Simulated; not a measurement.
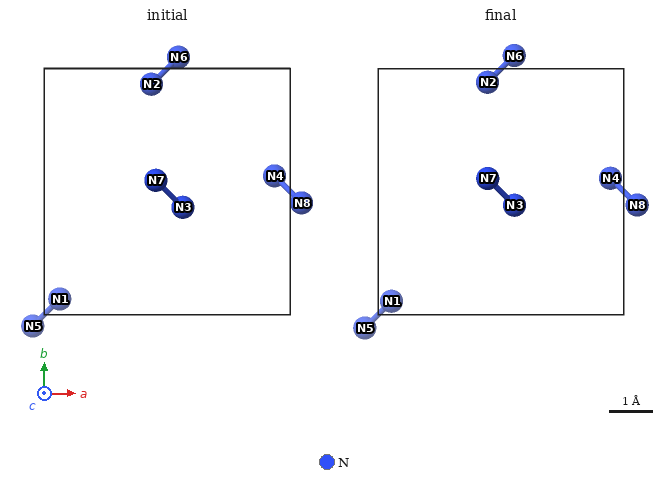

The structure of crystalline N (built on the database_198 type) (coarse preliminary run) before (left) and after (right) a relaxation, at one scale.

A ball-and-stick model of the cell of the calculation, seen along the c axis.

Case: structure listed in a database for this formula (P2_13, No. 198).

Level of theory: DFT r2SCAN, scalar-relativistic, plane waves, PAW.

The input:
```yaml
crystal:
  lattice:
    - [5.81510172, 0.0, 0.0]
    - [0.0, 5.81510172, 0.0]
    - [0.0, 0.0, 5.81510172]
  atoms:
    - { symbol: "N", position: [0.06390144, 0.06390144, 0.06390144] }
    - { symbol: "N", position: [0.43609856, 0.93609856, 0.56390144] }
    - { symbol: "N", position: [0.56390144, 0.43609856, 0.93609856] }
    - { symbol: "N", position: [0.93609856, 0.56390144, 0.43609856] }
    - { symbol: "N", position: [0.95413886, 0.95413886, 0.95413886] }
    - { symbol: "N", position: [0.54586114, 0.04586114, 0.45413886] }
    - { symbol: "N", position: [0.45413886, 0.54586114, 0.04586114] }
    - { symbol: "N", position: [0.04586114, 0.45413886, 0.54586114] }
basis:
  ecutwfc: 500
kpoints:
  mp_grid: { grid: [4, 4, 4] }
hamiltonian:
  xc: r2scan
scf:
  occupations: { method: gaussian, width: 0.1 }
  lower_state_search: "off"
output:
  forces: true
  stress: true
  eigenvalues: true
relax:
  adjacent_minimum: "off"
  f_tol: 0.04
  max_steps: 70
  cell: { stress_tol: 0.4 }
```

What changed between the two?

The largest moves relative to the cell, 0.092 Å, are those of N1, N2, N3 and N4. N2 goes along [1 1 −1]. The drawn cell changes as follows: a = b = c 5.815 → 5.807 Å (−0.1 %); the volume changes by −0.4 %. Near-neighbour distances that change, for instance: N1–N5 1.106 → 1.093 Å. The space group, which depends on the tolerance, stays P2_13 (No. 198). The energy falls by 48.6 meV per cell of the calculation in 2 accepted moves (3 points after the start). The largest force component goes from 1 to 0.0028 eV/Å. The pressure goes from −2.17 to −0.02 GPa. At 1 point the geometry stayed and the basis and grid were re-selected for the new cell (energy shift of 0.3 meV per cell of the calculation at most each time).

Cost: the r2SCAN cell relaxation behind this (8 atoms in its input) needed 26 s (wall time) on one thread (processor not recorded). The program was a development build.
